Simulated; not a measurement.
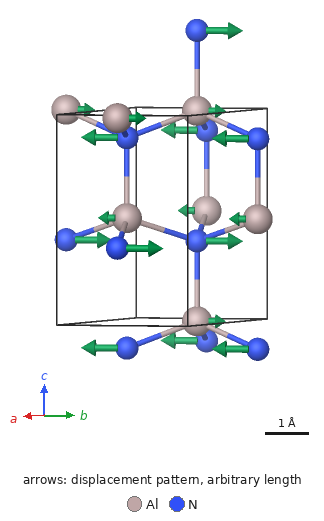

One vibrational mode of crystalline AlN at the zone centre. The green arrows are the displacements of the atoms (eigenvector over the root of the mass), of arbitrary overall length and sign. Style: ball-and-stick. Shown: the cell of the calculation, from a free direction.

Computed with DFT PBEsol, scalar-relativistic, plane waves, PAW. Settings: plane-wave cutoff 420 eV; k-point mesh 12 × 12 × 6; occupations fixed; no spin polarisation.

Frequencies are those without the non-analytic (LO–TO) term.

Give the symmetry, activity and frequency of this mode.

This is the E₂ mode (doubly degenerate; one member of the set is drawn) at 651 cm⁻¹, optical level 4 of 6, counted from below, Raman-active by symmetry. All motion is along b; atoms of one kind move against one another, with no net shift of any sublattice; it stretches short Al–N bonds (1.89 Å); the kinetic energy is shared as N 71 %, Al 29 %.

Time and hardware: the PBEsol phonon run behind this needed 8.4 min of wall time on one thread of Arm Neoverse V2, with a peak memory of 1.6 GiB. The host was shared, so the time is rough. The program was a development build.
